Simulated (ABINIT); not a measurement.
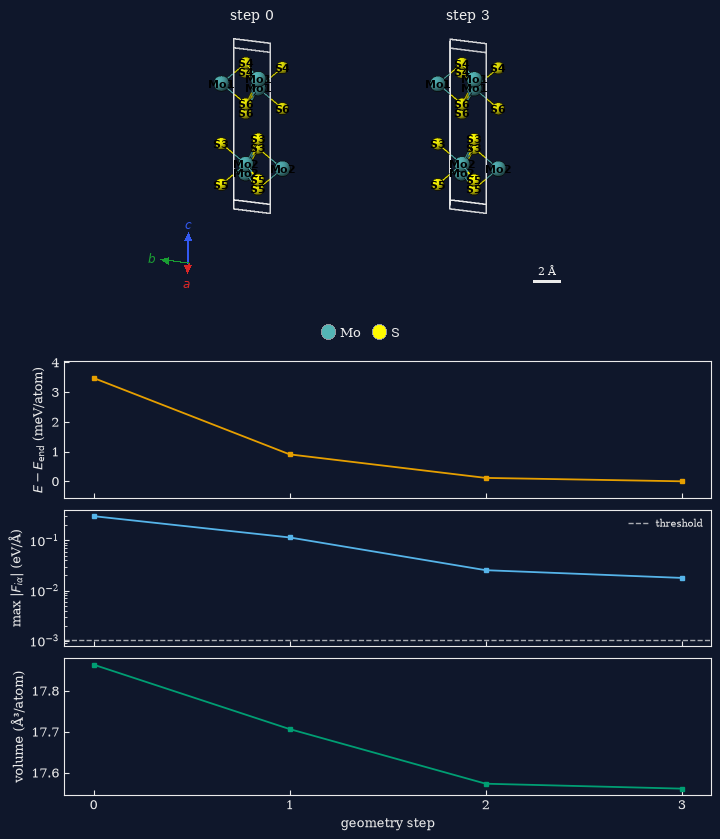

First and last geometry of a relaxation of a crystal of MoS₂ (set up in P6_3/mmc), with the history of the run. Style: ball-and-stick. Shown: the cell of the calculation, from a free direction.

The run lets cell and atoms move.

Computed with Kohn-Sham DFT of a periodic cell, PBEsol, PseudoDojo NC SR PBEsol v0.4.1 standard in ABINIT 10.8.3.

Input
```
# Pseudopotentials
pp_dirpath "./"
pseudos "Mo.upf, S.upf"

# Structure
acell 5.9885420889 5.988542089 23.2889847599
rprim
     1.0000000000     0.0000000000     0.0000000000
    -0.5000000000     0.8660254038     0.0000000000
     0.0000000000     0.0000000000     1.0000000000
ntypat 2
znucl 42 16
natom 6
typat 1 1 2 2 2 2
chkprim 0
chksymtnons 0
tolsym 1.0e-6
xred
            2/3            1/3            3/4
            1/3            2/3            1/4
            2/3            1/3   0.3770000000
            1/3            2/3   0.8770000000
            2/3            1/3   0.1230000000
            1/3            2/3   0.6230000000

# Plane-wave basis
ecut 40.0
ecutsm 0.5

# k points
kptopt 1
ngkpt 8 8 2
nshiftk 1
shiftk 0.0 0.0 0.0

# Exchange and correlation
ixc -116133

# Bands and occupations
nband 32
occopt 3
tsmear 0.05 eV

# SCF cycle
nstep 80
tolvrs 1.0e-12

# Output
iomode 3
prteig 0
prtebands 0
prtwf 0
prtden 0

# Relaxation
ionmov 2
optcell 2
ntime 50
tolmxf 2.0e-5
dilatmx 1.08
```

Launched with:
```bash
abinit run.abi > log 2>&1
```

Q: Read the history and describe the run.

A: The run was cut off at its time limit before the relaxation converged, so the last structure is only a point on the way. The largest moves relative to the cell, 0.005 Å, are those of S3, S4, S5 and S6. S3 goes along −c. Mo stays in place. The volume changes by −1.7 %, with a = b 3.169 → 3.146 Å (−0.7 %), c 12.324 → 12.294 Å (−0.2 %). Among the contacts that change: Mo1–S4 2.408 → 2.392 Å. The space group stays P6_3/mmc (No. 194). After 3 geometry steps the energy has fallen by 3.5 meV per atom. Largest force component: 0.3 eV/Å at the start, 0.018 eV/Å at the end. Pressure: −2.89 GPa at the start and 0.17 GPa at the end. The run took 25 min on 1 thread of Arm Neoverse V1, on a shared host, peak memory 0.23 GiB.

Limits of the set-up: without a dispersion correction the spacing of layers or molecules that only dispersion holds together is unreliable.
